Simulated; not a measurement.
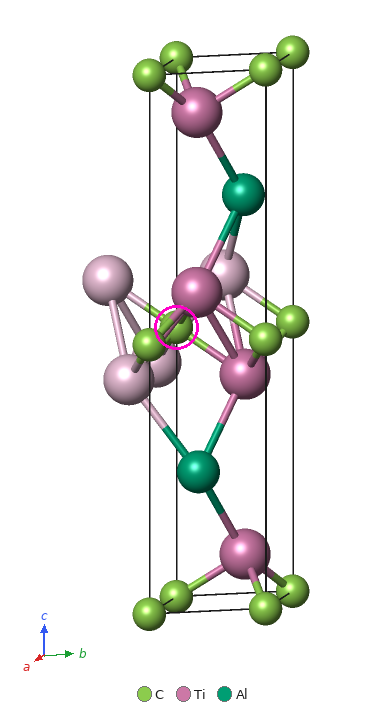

We look at a ball-and-stick model of the crystal slightly off an axis. The unit cell is outlined; an atom on or near a face, edge or corner is repeated at each equivalent position. The neighbours of the ringed atom that lie outside the box are added in fainter colours.

Size of the cell: a = 3.129 Å, b = 3.051 Å, c = 13.560 Å, α = 90.00°, β = 90.00°, γ = 120.93°.

### Determine the stoichiometry.

Ti$_{2}$AlC. The cell holds 4 Ti, 2 Al, 2 C, counting shared atoms by their share.

### What extended units do the bonds make?

The bonds build a three-dimensional framework.

Provenance: a structure listed in the Materials Project. It was relaxed with the program, DFT PBEsol, scalar-relativistic, plane waves, PAW under a constraint or pressure on the cell, so some stress remains.

Run time: the PBEsol cell relaxation behind this (8 atoms in its input) needed 4.7 min of wall time on 2 threads of Intel Xeon at 2.5 GHz (Skylake/Cascade Lake), with a peak memory of 0.96 GiB. The host was shared with other jobs. The program was a development build.
